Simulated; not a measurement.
Geometry relaxation, with input and output: Al4BN4 (charge +1) (part 1 of 2)

The run: geometry relaxation of Al4BN4 (defect cell, 9 atoms in the cell, total charge +1). Method and program: DFT, PBE, plane waves, PAW, no spin polarisation.

The structure derives from a Materials Project entry. Some settings of this run were made unusual or wrong on purpose.

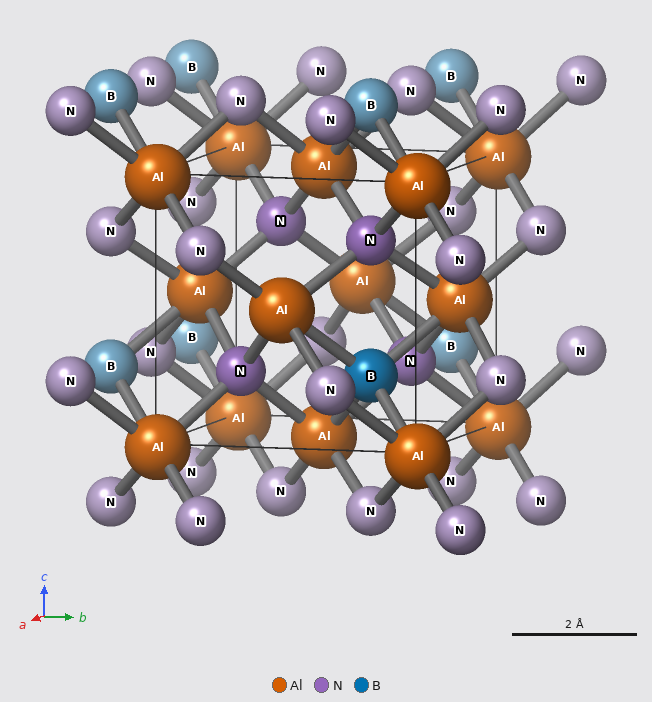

Figure 1. The input geometry (ball-and-stick view of the cell of the calculation, seen slightly off an axis; neighbours outside the cell are drawn fainter). An atom can appear more than once, as a periodic image.

Input:
```yaml
crystal:
  lattice:
    - [0.0, -4.4031742003, 0.0]
    - [0.0, 0.0, -4.4031742003]
    - [4.4031742003, 0.0, 0.0]
  atoms:
    - { symbol: Al, position: [0.0111702343, 0.0111702343, -0.0111702343] }
    - { symbol: Al, position: [0.4888297657, 0.0111702343, 0.5111702343] }
    - { symbol: Al, position: [0.0111702343, 0.4888297657, 0.5111702343] }
    - { symbol: Al, position: [0.4888297657, 0.4888297657, -0.0111702343] }
    - { symbol: "N", position: [0.75, 0.75, 0.75] }
    - { symbol: "N", position: [0.25, 0.75, 0.25] }
    - { symbol: "N", position: [0.75, 0.25, 0.25] }
    - { symbol: "N", position: [0.25, 0.25, 0.75] }
    - { symbol: B, position: [0.75, 0.75, 0.25] }
  host:
    lattice:
      - [0.0, 2.2015871002, 2.2015871002]
      - [2.2015871002, 0.0, 2.2015871002]
      - [2.2015871002, 2.2015871002, 0.0]
    atoms:
      - { symbol: Al, position: [0.0, 0.0, 0.0] }
      - { symbol: "N", position: [0.75, 0.75, 0.75] }
total_charge: 1
basis:
  ecutwfc: 420
  xc_grid: 2
kpoints:
  mp_grid: { grid: [3, 3, 3], shift: [0.0, 0.0, 0.0] }
hamiltonian:
  xc: pbe
scf:
  occupations: { method: gaussian, width: 0.01 }
  max_iter: 50
output:
  forces: true
  eigenvalues: true
relax:
  adjacent_minimum: "off"
  f_tol: 1.0e-09
  max_steps: 30
```

Hardware: 4 threads of Intel Xeon (Granite Rapids), 32 GiB of memory available, shared host.

Run as:
```bash
dft run input.yaml --threads 4 --pin off --max-ram 10240MiB --backend cpu --events-out ev --progress --plain --runs-dir out
```

Log:
```
The last accepted step is kept in [file] (removed where the run ends without a failure and the disk answers)
Engine: dft, x86_64-unknown-linux-gnu
Pseudopotentials: kind: paw
Pseudopotential: Al, paw, valence charge 3, recommended cutoff 420 eV (normal), Al.paw
Pseudopotential: N, paw, valence charge 5, recommended cutoff 420 eV (normal), N.paw
Pseudopotential: B, paw, valence charge 3, recommended cutoff 420 eV (normal), B.paw
Functional definition: PBE
  parameter kappa = 0.804
  parameter beta = 0.06672455060314922
  exchange = pbe_x(kappa = kappa, mu = beta*pi^2/3)
  correlation = pbe_c(beta = beta)
Crystal: 9 atoms, lattice volume = 85.368 Å³
Basis set: ecut = 420 eV, 1743 PW (Γ), exchange–correlation on 60×60×60 points (8 copies of the dense FFT grid, shifted against one another)
Bands: 26, of which v1, the nominal top of the filled ones, is band 17 counted from 1 (16 counted from 0)
Symmetry: 24 space group operations
Space group: P-43m (ITA 215), of the structure as read, at distance tolerance 4.4e-5 Å
k-points: 4 of 27 (time reversal used)
Non-local potential: Al, projectors of the file, l = 0: 2, l = 1: 2, l = 2: 1
Non-local potential: N, projectors of the file, l = 0: 2, l = 1: 2, l = 2: 1
Non-local potential: B, projectors of the file, l = 0: 2, l = 1: 2, l = 2: 1
PAW form: soft (Blöchl's): semilocal exchange-correlation on the pseudo side does not see the compensation charge
PAW one-centre angular grid: Al, 110 points (default); XC on 64 Gauss nodes
PAW one-centre angular grid: N, 110 points (default); XC on 64 Gauss nodes
PAW one-centre angular grid: B, 110 points (default); XC on 64 Gauss nodes
Initial density: superposition of atomic densities (neutral atoms scaled as one to the charged cell's electrons: chi_scale 0, normalization atom), corrected by the library's trained network
Initial wavefunctions: pseudopotential atomic-orbital guess
Functional: x = pbe(κ = 0.804, μ = 0.2195149727645171), c = pbe(β = 0.06672455060314922)
SCF iter   1: F=—  HF=-3855.951452 eV  |F-HF|=—  |Δ(HF+E_count)|=         —  Δρ=4.11e-2  dr2=1.76e0  ethr=1.77e-3  ⟨swp⟩=7.8  Hψ=599  notcnv=0
preconditioner: auto → Resta (q_TF=auto, 2.340 Å⁻¹)  ε∞=4.5  [insulator: Δε(μ)=1.587 eV  Ē_g=12.609 eV  σ=0.010 eV  W_gap=1.00  n_scr=18 (ndim 8)  ℏωp=23.4 eV  f_vac=0.000  D(μ)=0.00/eV (n_scr^D=0)  ε∞_Penn≈4.5]
SCF iter   2: F=—  HF=-3855.562978 eV  |F-HF|=—  |Δ(HF+E_count)|=   3.88e-1  Δρ=1.60e-2  dr2=3.52e-1  ethr=1.77e-3  ⟨swp⟩=2.5  Hψ=213  notcnv=0  defer=13
SCF iter   3: F=—  HF=-3855.473940 eV  |F-HF|=—  |Δ(HF+E_count)|=   8.90e-2  Δρ=4.31e-3  dr2=2.56e-2  ethr=1.04e-3  ⟨swp⟩=2.0  Hψ=149  notcnv=0  defer=14
SCF iter   4: F=—  HF=-3855.466644 eV  |F-HF|=—  |Δ(HF+E_count)|=   7.30e-3  Δρ=4.68e-4  dr2=1.65e-4  ethr=7.54e-5  ⟨swp⟩=2.8  Hψ=202  notcnv=0  defer=14
SCF iter   5: F=—  HF=-3855.466641 eV  |F-HF|=—  |Δ(HF+E_count)|=   2.75e-6  Δρ=8.40e-5  dr2=6.19e-6  ethr=4.85e-7  ⟨swp⟩=2.0  Hψ=140  notcnv=0  defer=14
SCF iter   6: F=—  HF=-3855.466661 eV  |F-HF|=—  |Δ(HF+E_count)|=   2.02e-5  Δρ=2.62e-5  dr2=4.62e-7  ethr=1.82e-8  ⟨swp⟩=2.0  Hψ=132  notcnv=0  defer=14
SCF iter   7: F=-3855.466661 eV  HF=-3855.466661 eV  |F-HF|=7.41e-10  |Δ(HF+E_count)|=   1.05e-7  Δρ=3.12e-6  dr2=6.24e-9  ethr=2.94e-10  ⟨swp⟩=10.2  Hψ=490  notcnv=0
SCF 1 converged in 7 iterations: F = -3855.466661 eV  dr2 = 6.24e-9
  greatest PAW one-centre occupation: 0.801 electrons in one spin orbital (limit 2), on the N atom at site 6 (counted from 0), in its partial waves of l = 0
relax step   1: F+E_penalty+E_count = -3855.46666127 eV  Δ(F+E_penalty+E_count) = +0.000e0 eV  max|allowed force component| = 5.813e-1 eV/Å  Δτ_max = 0.0000 Å  (7 SCF iters, dr2 threshold 1.00e-7 eV, accepted)
Initial density: handed on by an earlier stage of this run
Initial wavefunctions: those handed on with the density
iter 1 solved again at ethr=1.39e-5 eV; its pass at ethr=3.10e-3 eV (dr2=4.72e-3 eV) is discarded
SCF iter   1: F=—  HF=-3855.501768 eV  |F-HF|=—  |Δ(HF+E_count)|=         —  Δρ=2.67e-3  dr2=5.13e-3  ethr=1.39e-5  ⟨swp⟩=1.5  Hψ=330  notcnv=0  defer=14
preconditioner: auto → Resta (q_TF=auto, 2.340 Å⁻¹)  ε∞=4.6  [insulator: Δε(μ)=1.834 eV  Ē_g=12.357 eV  σ=0.010 eV  W_gap=1.00  n_scr=18 (ndim 8)  ℏωp=23.4 eV  f_vac=0.000  D(μ)=0.00/eV (n_scr^D=0)  ε∞_Penn≈4.6]
SCF iter   2: F=—  HF=-3855.500645 eV  |F-HF|=—  |Δ(HF+E_count)|=   1.12e-3  Δρ=9.66e-4  dr2=6.49e-4  ethr=1.39e-5  ⟨swp⟩=2.0  Hψ=146  notcnv=0  defer=14
SCF iter   3: F=—  HF=-3855.500543 eV  |F-HF|=—  |Δ(HF+E_count)|=   1.01e-4  Δρ=2.05e-4  dr2=2.24e-5  ethr=1.91e-6  ⟨swp⟩=2.2  Hψ=154  notcnv=0  defer=14
iter 4 did not close the SCF: its close was put off for the readings that it lacked (scf_convergence_deferred on its scf_iter line)
SCF iter   4: F=-3855.500547 eV  HF=-3855.500547 eV  |F-HF|=1.04e-8  |Δ(HF+E_count)|=   3.78e-6  Δρ=2.55e-5  dr2=4.42e-7  ethr=6.60e-8  ⟨swp⟩=2.8  Hψ=149  notcnv=0  defer=14
iter 5 did not close the SCF: its close was put off for the readings that it lacked (scf_convergence_deferred on its scf_iter line)
SCF iter   5: F=-3855.500547 eV  HF=-3855.500547 eV  |F-HF|=7.55e-9  |Δ(HF+E_count)|=   7.06e-8  Δρ=5.25e-6  dr2=2.27e-8  ethr=1.30e-9  ⟨swp⟩=2.5  Hψ=157  notcnv=0  defer=14
SCF iter   6: F=-3855.500547 eV  HF=-3855.500547 eV  |F-HF|=5.02e-10  |Δ(HF+E_count)|=   2.76e-9  Δρ=1.06e-6  dr2=1.06e-9  ethr=6.67e-11  ⟨swp⟩=6.5  Hψ=396  notcnv=0
SCF 2 converged in 6 iterations: F = -3855.500547 eV  dr2 = 1.06e-9
  greatest PAW one-centre occupation: 0.800 electrons in one spin orbital (limit 2), on the N atom at site 6 (counted from 0), in its partial waves of l = 0
relax step   2: F+E_penalty+E_count = -3855.50054731 eV  Δ(F+E_penalty+E_count) = -3.389e-2 eV  max|allowed force component| = 2.367e-1 eV/Å  Δτ_max = 0.0120 Å  (6 SCF iters, dr2 threshold 2.11e-5 eV, accepted)
SCF iter   1: F=—  HF=-3855.507866 eV  |F-HF|=—  |Δ(HF+E_count)|=         —  Δρ=1.87e-3  dr2=2.51e-3  ethr=7.10e-5  ⟨swp⟩=3.0  Hψ=271  notcnv=0  defer=14
preconditioner: auto → Resta (q_TF=auto, 2.340 Å⁻¹)  ε∞=4.6  [insulator: Δε(μ)=1.715 eV  Ē_g=12.357 eV  σ=0.010 eV  W_gap=1.00  n_scr=18 (ndim 8)  ℏωp=23.4 eV  f_vac=0.000  D(μ)=0.00/eV (n_scr^D=0)  ε∞_Penn≈4.6]
SCF iter   2: F=—  HF=-3855.507270 eV  |F-HF|=—  |Δ(HF+E_count)|=   5.95e-4  Δρ=6.78e-4  dr2=3.21e-4  ethr=7.38e-6  ⟨swp⟩=2.0  Hψ=145  notcnv=0  defer=14
SCF iter   3: F=—  HF=-3855.507222 eV  |F-HF|=—  |Δ(HF+E_count)|=   4.86e-5  Δρ=1.42e-4  dr2=9.80e-6  ethr=9.44e-7  ⟨swp⟩=2.0  Hψ=145  notcnv=0  defer=14
iter 4 did not close the SCF: its close was put off for the readings that it lacked (scf_convergence_deferred on its scf_iter line)
SCF iter   4: F=-3855.507224 eV  HF=-3855.507224 eV  |F-HF|=1.39e-7  |Δ(HF+E_count)|=   1.98e-6  Δρ=2.37e-5  dr2=3.73e-7  ethr=2.88e-8  ⟨swp⟩=2.8  Hψ=165  notcnv=0  defer=14
iter 5 did not close the SCF: its close was put off for the readings that it lacked (scf_convergence_deferred on its scf_iter line)
SCF iter   5: F=-3855.507224 eV  HF=-3855.507224 eV  |F-HF|=4.95e-9  |Δ(HF+E_count)|=   2.45e-8  Δρ=3.95e-6  dr2=1.36e-8  ethr=1.10e-9  ⟨swp⟩=2.0  Hψ=155  notcnv=0  defer=14
SCF iter   6: F=-3855.507224 eV  HF=-3855.507224 eV  |F-HF|=9.28e-10  |Δ(HF+E_count)|=   1.94e-9  Δρ=1.18e-6  dr2=1.25e-9  ethr=4.00e-11  ⟨swp⟩=5.8  Hψ=387  notcnv=0
SCF 3 converged in 6 iterations: F = -3855.507224 eV  dr2 = 1.25e-9
  greatest PAW one-centre occupation: 0.800 electrons in one spin orbital (limit 2), on the N atom at site 5 (counted from 0), in its partial waves of l = 0
relax step   3: F+E_penalty+E_count = -3855.50722375 eV  Δ(F+E_penalty+E_count) = -6.676e-3 eV  max|allowed force component| = 1.901e-3 eV/Å  Δτ_max = 0.0082 Å  (6 SCF iters, dr2 threshold 3.50e-6 eV, accepted)
iter 1 solved again at ethr=1.00e-11 eV; its pass at ethr=3.10e-3 eV (dr2=3.41e-9 eV) is discarded
SCF iter   1: F=—  HF=-3855.507282 eV  |F-HF|=—  |Δ(HF+E_count)|=         —  Δρ=2.59e-6  dr2=3.83e-9  ethr=1.00e-11  ⟨swp⟩=2.5  Hψ=372  notcnv=0
preconditioner: auto → Resta (q_TF=auto, 2.340 Å⁻¹)  ε∞=4.6  [insulator: Δε(μ)=1.721 eV  Ē_g=12.353 eV  σ=0.010 eV  W_gap=1.00  n_scr=18 (ndim 8)  ℏωp=23.4 eV  f_vac=0.000  D(μ)=0.00/eV (n_scr^D=0)  ε∞_Penn≈4.6]
SCF iter   2: F=—  HF=-3855.507224 eV  |F-HF|=—  |Δ(HF+E_count)|=   5.86e-5  Δρ=1.40e-6  dr2=1.41e-9  ethr=1.00e-11  ⟨swp⟩=4.0  Hψ=243  notcnv=0
SCF iter   3: F=—  HF=-3855.507224 eV  |F-HF|=—  |Δ(HF+E_count)|=  5.68e-11  Δρ=8.88e-7  dr2=5.29e-10  ethr=4.15e-12  ⟨swp⟩=1.0  Hψ=90  notcnv=0
SCF iter   4: F=—  HF=-3855.507224 eV  |F-HF|=—  |Δ(HF+E_count)|=  5.46e-11  Δρ=1.57e-7  dr2=1.31e-11  ethr=1.56e-12  ⟨swp⟩=2.0  Hψ=140  notcnv=0
SCF iter   5: F=—  HF=-3855.507224 eV  |F-HF|=—  |Δ(HF+E_count)|=  8.19e-12  Δρ=2.17e-8  dr2=3.47e-13  ethr=3.85e-14 (applied; sched 1.00e-12)  ⟨swp⟩=2.5  Hψ=151  notcnv=0
SCF iter   6: F=—  HF=-3855.507224 eV  |F-HF|=—  |Δ(HF+E_count)|=  4.55e-13  Δρ=8.49e-9  dr2=4.38e-14  ethr=1.02e-15 (applied; sched 1.00e-12)  ⟨swp⟩=2.0  Hψ=156  notcnv=0  defer=14
SCF iter   7: F=—  HF=-3855.507224 eV  |F-HF|=—  |Δ(HF+E_count)|=    0.00e0  Δρ=3.26e-9  dr2=6.49e-15  ethr=1.29e-16 (applied; sched 1.00e-12)  ⟨swp⟩=3.0  Hψ=164  notcnv=0  defer=14
iter 8 did not close the SCF: its close was put off for the readings that it lacked (scf_convergence_deferred on its scf_iter line)
SCF iter   8: F=-3855.507224 eV  HF=-3855.507224 eV  |F-HF|=0.00e0  |Δ(HF+E_count)|=    0.00e0  Δρ=1.63e-9  dr2=1.51e-15  ethr=1.91e-17 (applied; sched 1.00e-12)  ⟨swp⟩=2.0  Hψ=138  notcnv=0  defer=14
iter 9 did not close the SCF: its close was put off for the readings that it lacked (scf_convergence_deferred on its scf_iter line)
SCF iter   9: F=-3855.507224 eV  HF=-3855.507224 eV  |F-HF|=0.00e0  |Δ(HF+E_count)|=    0.00e0  Δρ=7.62e-10  dr2=3.44e-16  ethr=6.62e-18 (applied; sched 1.00e-12)  ⟨swp⟩=1.0  Hψ=90  notcnv=0  defer=14
iter 10 did not close the SCF: its close was put off for the readings that it lacked (scf_convergence_deferred on its scf_iter line)
SCF iter  10: F=-3855.507224 eV  HF=-3855.507224 eV  |F-HF|=9.09e-13  |Δ(HF+E_count)|=    0.00e0  Δρ=2.43e-11  dr2=3.32e-19  ethr=6.62e-18 (applied; sched 1.00e-12)  ⟨swp⟩=1.0  Hψ=90  notcnv=0  defer=14
iter 11 did not close the SCF: its close was put off for the readings that it lacked (scf_convergence_deferred on its scf_iter line)
SCF iter  11: F=-3855.507224 eV  HF=-3855.507224 eV  |F-HF|=0.00e0  |Δ(HF+E_count)|=  4.55e-13  Δρ=1.40e-11  dr2=1.47e-19  ethr=6.62e-18 (applied; sched 1.00e-12)  ⟨swp⟩=1.0  Hψ=90  notcnv=0  defer=14
SCF iter  12: F=-3855.507224 eV  HF=-3855.507224 eV  |F-HF|=0.00e0  |Δ(HF+E_count)|=  4.55e-13  Δρ=1.78e-12  dr2=2.18e-21  ethr=1.00e-12  ⟨swp⟩=1.0  Hψ=210  notcnv=0
SCF 4 converged in 12 iterations: F = -3855.507224 eV  dr2 = 2.18e-21
relax step   4: F+E_penalty+E_count = -3855.50722376 eV  Δ(F+E_penalty+E_count) = -7.412e-10 eV  max|allowed force component| = 1.887e-3 eV/Å  Δτ_max = 0.0000 Å  (12 SCF iters, accepted)
SCF iter   1: F=—  HF=-3855.507283 eV  |F-HF|=—  |Δ(HF+E_count)|=         —  Δρ=1.46e-5  dr2=1.47e-7  ethr=4.61e-9  ⟨swp⟩=2.0  Hψ=236  notcnv=0
preconditioner: auto → Resta (q_TF=auto, 2.340 Å⁻¹)  ε∞=4.6  [insulator: Δε(μ)=1.722 eV  Ē_g=12.353 eV  σ=0.010 eV  W_gap=1.00  n_scr=18 (ndim 8)  ℏωp=23.4 eV  f_vac=0.000  D(μ)=0.00/eV (n_scr^D=0)  ε∞_Penn≈4.6]
SCF iter   2: F=—  HF=-3855.507224 eV  |F-HF|=—  |Δ(HF+E_count)|=   5.85e-5  Δρ=5.81e-6  dr2=2.47e-8  ethr=4.31e-10  ⟨swp⟩=2.0  Hψ=204  notcnv=0
SCF iter   3: F=—  HF=-3855.507224 eV  |F-HF|=—  |Δ(HF+E_count)|=   3.98e-9  Δρ=1.24e-6  dr2=7.27e-10  ethr=7.27e-11  ⟨swp⟩=2.0  Hψ=152  notcnv=0
iter 4 did not close the SCF: its close was put off for the readings that it lacked (scf_convergence_deferred on its scf_iter line)
SCF iter   4: F=-3855.507224 eV  HF=-3855.507224 eV  |F-HF|=4.55e-13  |Δ(HF+E_count)|=  1.09e-11  Δρ=4.32e-7  dr2=1.23e-10  ethr=2.14e-12  ⟨swp⟩=2.2  Hψ=142  notcnv=0
iter 5 did not close the SCF: its close was put off for the readings that it lacked (scf_convergence_deferred on its scf_iter line)
SCF iter   5: F=-3855.507224 eV  HF=-3855.507224 eV  |F-HF|=1.36e-12  |Δ(HF+E_count)|=  2.18e-11  Δρ=7.28e-8  dr2=3.77e-12  ethr=1.00e-12  ⟨swp⟩=1.0  Hψ=90  notcnv=0
SCF iter   6: F=-3855.507224 eV  HF=-3855.507224 eV  |F-HF|=4.55e-13  |Δ(HF+E_count)|=  1.36e-12  Δρ=1.03e-8  dr2=1.07e-13  ethr=1.00e-12  ⟨swp⟩=3.5  Hψ=305  notcnv=0
SCF 5 converged in 6 iterations: F = -3855.507224 eV  dr2 = 1.07e-13
relax step   5: F+E_penalty+E_count = -3855.50722418 eV  Δ(F+E_penalty+E_count) = -4.222e-7 eV  max|allowed force component| = 5.568e-6 eV/Å  Δτ_max = 0.0001 Å  (6 SCF iters, dr2 threshold 2.23e-10 eV, accepted)
iter 1 solved again at ethr=9.05e-12 eV; its pass at ethr=3.10e-3 eV (dr2=3.08e-9 eV) is discarded
```
